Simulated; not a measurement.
Consider Ti$_{2}$Co.

Input file:

```
crystal:
  lattice:
    - [0.0, 3.4908822035, 3.4908822035]
    - [3.4908822035, 0.0, 3.4908822035]
    - [3.4908822035, 3.4908822035, 0.0]
  atoms:
    - { symbol: Ti, position: [0.125, 0.125, 0.125] }
    - { symbol: Ti, position: [0.625, 0.125, 0.125] }
    - { symbol: Ti, position: [0.125, 0.125, 0.625] }
    - { symbol: Ti, position: [0.125, 0.625, 0.125] }
    - { symbol: Co, position: [0.5, 0.5, 0.5], spin: 1.1 }
    - { symbol: Co, position: [0.75, 0.75, 0.75], spin: 1.1 }
basis:
  ecutwfc: 420
kpoints:
  mp_grid: { grid: [10, 10, 10] }
hamiltonian:
  xc: pbesol
scf:
  occupations: { method: gaussian, width: 0.2 }
output:
  forces: true
  stress: true
  eigenvalues: true
  populations: true
  write_density: true
  write_potential: true
  elf: true
  volumetric_format: npy
magnetization:
  spin_polarized: true
relax:
  adjacent_minimum: "off"
  f_tol: 0.001
  max_steps: 60
  cell: { stress_tol: 0.02, p_target: 5.0 }
```

Launched as:

```sh
dft run input.yaml --threads 2 --pin off --max-ram 6144MiB --backend cpu --events-out ev --progress --plain --runs-dir out
```

Below, planes, directions and counts refer to the conventional cell (a = 6.89 Å, b = 6.89 Å, c = 6.89 Å, α = 90.00°, β = 90.00°, γ = 90.00°).

The fields are those of the run's last geometry, not of the input's.

Space group Fd-3m; computed pressure about 5 GPa in this cell; spin-polarised.

These are results of DFT PBEsol, scalar-relativistic, plane waves, PAW, not measurements.

### Predict the valence pseudo-density, electron localisation function and spin density between the atoms.

Ti–Ti (2.44 Å): ρ at the midpoint is about 0.36 e/Å³; the ELF is about 0.15 at the midpoint (no shared electron pair shows on this line).
Ti–Co (2.86 Å): ρ is about 0.22 e/Å³ halfway; the ELF is about 0.30 at the midpoint.
The spin density sits on Co: +0.8 μB (×8) in one cell of 24 atoms: parallel moments (a ferromagnetic arrangement) in this solution. The cell of the calculation (6 atoms) carries 1.5 μB of net spin moment.

### Does the calculation give a band gap?

It has no gap at the Fermi level at this level of theory.

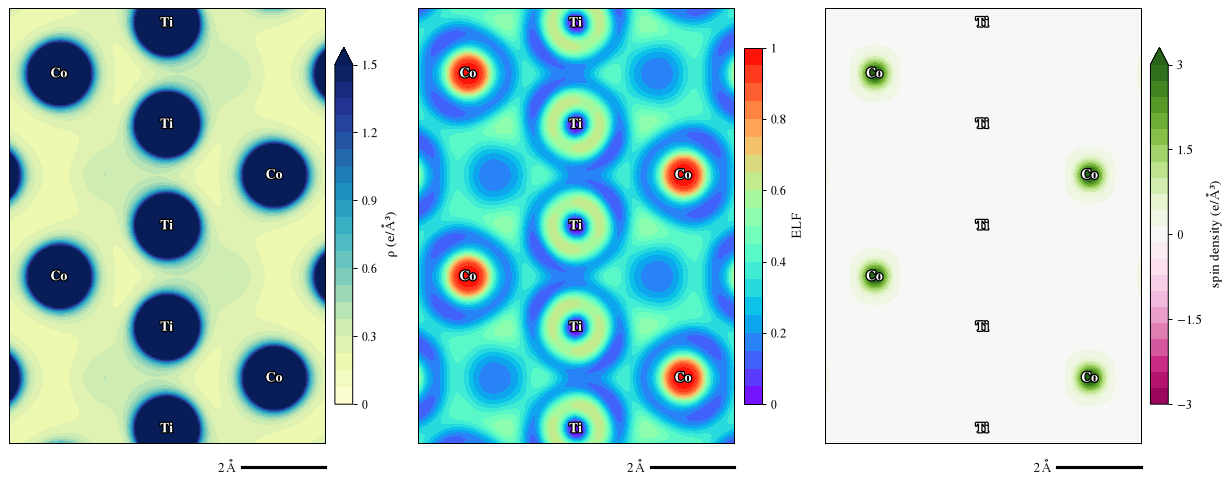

Computed valence pseudo-density, electron localisation function and spin density on the (101) plane of the conventional cell, in this order. 

Timing: a run of the PBEsol cell relaxation behind this (6 atoms in its input) took 1.8 min of wall time on 2 threads of Arm Neoverse V2, with a peak memory of 0.62 GiB. The host was shared with other jobs. The program was a development build.
